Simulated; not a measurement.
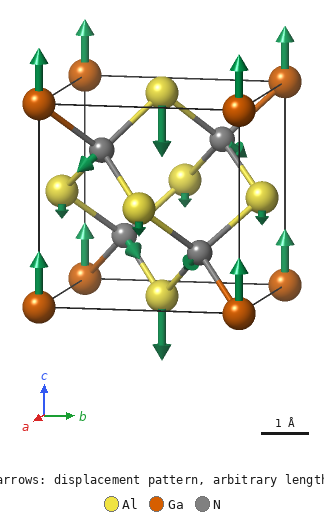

The lowest optical mode of solid Al₃GaN₄, space group P-43m (No. 215), at the zone centre. The green arrows are the displacements of the atoms (eigenvector over the root of the mass), of arbitrary overall length and sign. A ball-and-stick model of the cell of the calculation, seen slightly off an axis.

Computed with DFT PBEsol, scalar-relativistic, plane waves, PAW. (plane-wave cutoff 420 eV; k-point mesh 6 × 6 × 6; occupations fixed; no spin polarisation)

Frequencies are those without the non-analytic (LO–TO) term.

Q: Is this crystal at a minimum with respect to the drawn distortion?

A: Yes: this softest mode has a real frequency, and so have all others here. That speaks for this wave vector alone: the rest of the zone isn't judged here. This is the T₂ mode (triply degenerate; one member of the set is drawn) at 30.0 meV, the lowest optical level, infrared- and Raman-active by symmetry. It mainly bends the Al–N, Ga–N bonds; the kinetic energy is shared as Ga 52 %, Al 34 %, N 14 %. Its infrared intensity is 0.59 (D/Å)²/amu for the set.

Run time: the PBEsol phonon run behind this needed 3.8 min on 4 threads of Intel Xeon Platinum 8175M (Skylake/Cascade Lake), with a peak memory of 1.5 GiB. Launch command: `dft run input.yaml --threads 4 --pin off --max-ram 12288MiB --backend cpu --events-out ev --progress --plain --runs-dir out`. The host was shared, so the time is rough. The program was a development build.
